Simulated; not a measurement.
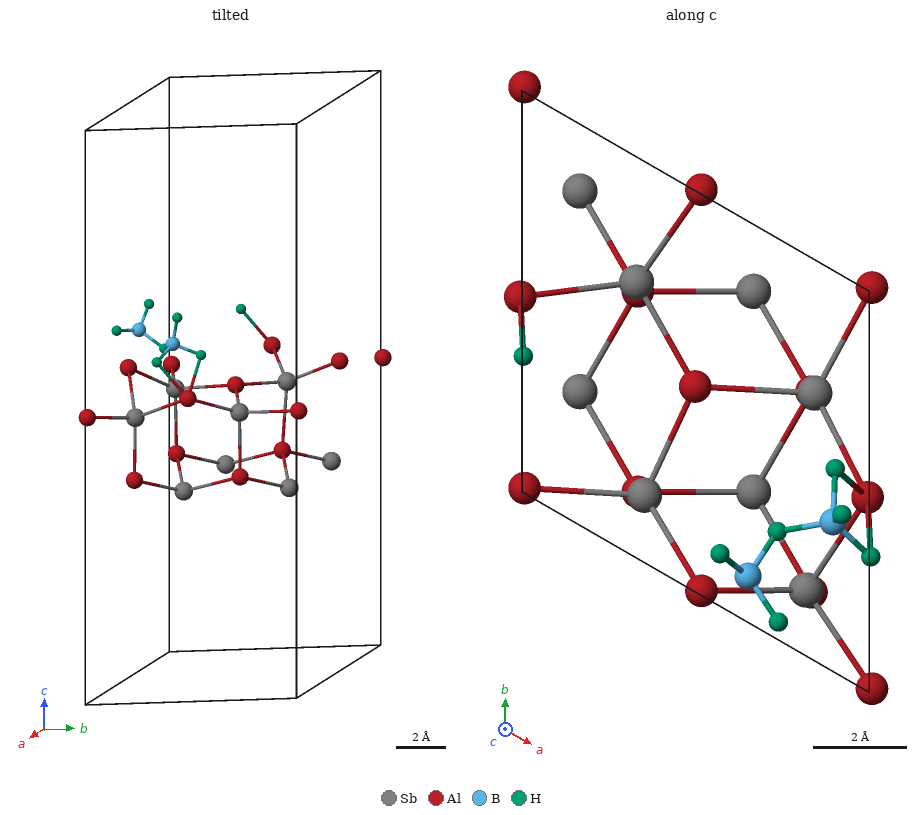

Drawn in the ball-and-stick manner and seen slightly off an axis and along the c axis. Lines trace the edges of the simulation cell. Cell: a = 8.696 Å, b = 8.696 Å, c = 24.398 Å, α = 90.00°, β = 90.00°, γ = 120.00°.

Chemical formula Al₄BSb₄H₃. There are 24 atoms in the cell: 8 Al, 2 B, 8 Sb, 6 H.

Provenance: a structure based on an entry of the Crystallography Open Database, from which, or from its relaxed cell, a slab was cut and an adsorbate added. The atoms were relaxed in a fixed cell with DFT PBE+D3(BJ), scalar-relativistic, plane waves, PAW, but for eight held in place.

Some atoms or directions were held in place while the rest relaxed, and force components of up to 0.7 eV/Å remain.

The PBE+D3(BJ) relaxation behind this (24 atoms in its input) took 4.5 min of wall time on 4 threads of AMD EPYC 9R14 (Zen 4), with a peak memory of 3.5 GiB. The host was shared, so the time is rough. The program was a development build.
